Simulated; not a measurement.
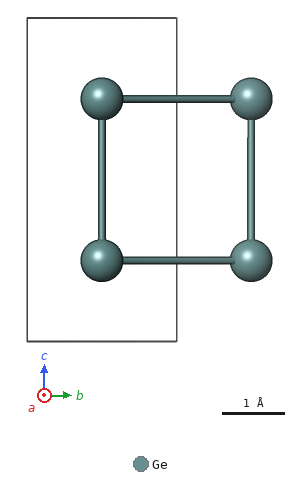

Energy scan for solid Ge (Cmcm), in which the ratio of the cell's length along z to its lengths across, counted as 1 for the reference, is changed at fixed volume (a c/a path), with the atoms kept at their fractional coordinates. x, y and z are the Cartesian axes of the input. The picture shows the reference cell. Style: ball-and-stick. Shown: the cell of the calculation, repeated 3 × 2 × 1 with one cell outlined, along the a axis.

The calculation used DFT r2SCAN, scalar-relativistic, plane waves, PAW. Set-up: plane-wave cutoff 500 eV; k-point mesh 26 × 26 × 12; occupations gaussian; smearing width 0.15 eV; no spin polarisation. Energies (free energies at the smearing named) are counted from the relaxed crystal.

Input file:
```yaml
crystal:
  lattice:
    - [1.397592124, -2.5262146454, 0.0]
    - [1.397592124, 2.5262146454, 0.0]
    - [0.0, 0.0, 5.2992283745]
  atoms:
    - { symbol: Ge, position: [0.5002627511, 0.4997372489, 0.25] }
    - { symbol: Ge, position: [0.4997372489, 0.5002627511, 0.75] }
basis:
  ecutwfc: 500
kpoints:
  mp_grid: { grid: [26, 26, 12] }
hamiltonian:
  xc: r2scan
scf:
  occupations: { method: gaussian, width: 0.15 }
output:
  forces: true
  stress: true
  eigenvalues: true
  write_density: true
  write_potential: true
  elf: true
  volumetric_format: npy
```

Launched with:
```bash
dft run input.yaml --threads 1 --pin off --max-ram 2560MiB --backend cpu --events-out ev --progress --plain --runs-dir out
```

Predict the energy profile (the relative ratio: 0.85, 0.92, 0.96, 1.00, 1.05, 1.10, 1.20).

Answer.
| axial ratio over its reference value | energy change (meV/atom) |
| --- | --- |
| 0.85 | 214.3 |
| 0.92 | 53.2 |
| 0.96 | 12.6 |
| 1.00 | 0.0 |
| 1.05 | 16.5 |
| 1.10 | 61.2 |
| 1.20 | 203.4 |

The lowest computed point lies at the relative ratio 1.00 (0.0 meV/atom). At the ends of the scan the energy is 214.3 meV/atom (0.85) and 203.4 meV/atom (1.20). The distortion keeps the space group Cmcm. At the relative ratio 1.20 the cell of the drawing goes a 2.887 → 2.717 Å, b 2.887 → 2.717 Å, c 5.299 → 5.984 Å.

Timing: 7 of the runs behind this (r2SCAN single point; inputs of 2 atoms) took 24 to 32 s of wall time each (median 25 s), on one thread of AMD EPYC 9R45 (Zen 5). The hosts were shared, so the times are rough. The program was a development build.
